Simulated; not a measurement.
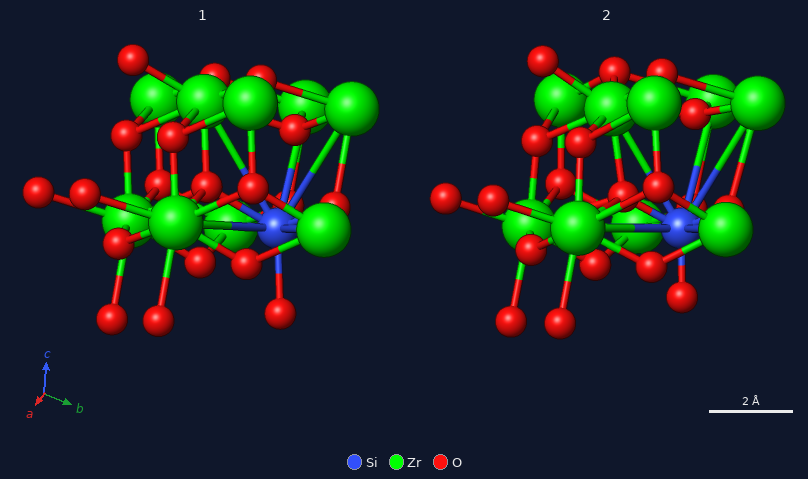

Two geometries of a defect cell of composition Zr15SiO32, drawn at one scale. One is the start of a relaxation, the other its converged end. The picture is a ball-and-stick view of the atoms within 4.2 Å of the atom that moves most (axes of the cell of the calculation), seen slightly off an axis.

All numbers below come from DFT PBE, scalar-relativistic, plane waves, PAW. Set-up: plane-wave cutoff 420 eV; k-point mesh 2 × 2 × 2; occupations gaussian; smearing width 0.01 eV; mesh shifted by (0.5, 0.5, 0.5); no spin polarisation; atoms relaxed in a fixed cell; force threshold 0.025 eV/Å; at most 45 steps.

Which of the two is the end point?

Answer. Structure 2 is the relaxed one. Case: Si on a Zr site (a), charge +0, atoms relaxed at the host's cell. Over 9 accepted moves (10 points after the start) the energy falls by 4.292 eV per cell of the calculation. The largest force component goes from 2.7 to 0.0012 eV/Å. The line search rejected the trial step at point 6 of the run, counted from 0. The largest moves, 0.40 Å, are those of O atoms. By element the largest moves are O 0.40 Å, Zr 0.20 Å. Si stays in place. The cell doesn't change. Among the contacts that change: O–Si 2.077 → 1.677 Å, O–Si 2.431 → 2.800 Å, O–Zr 2.431 → 2.145 Å, O–Zr 2.431 → 2.705 Å. Among the angles between lasting bonds that change: Zr–O–Zr 109.1° → 119.9°, Zr–O–Zr 109.1° → 99.1°, Zr–O–Zr 109.1° → 100.2°. The run took 3.1 min on 4 threads of Intel(R) Xeon(R) Platinum 8259CL CPU @ 2.50GHz (Skylake/Cascade Lake), with other jobs on the host, peak memory 2.2 GiB.
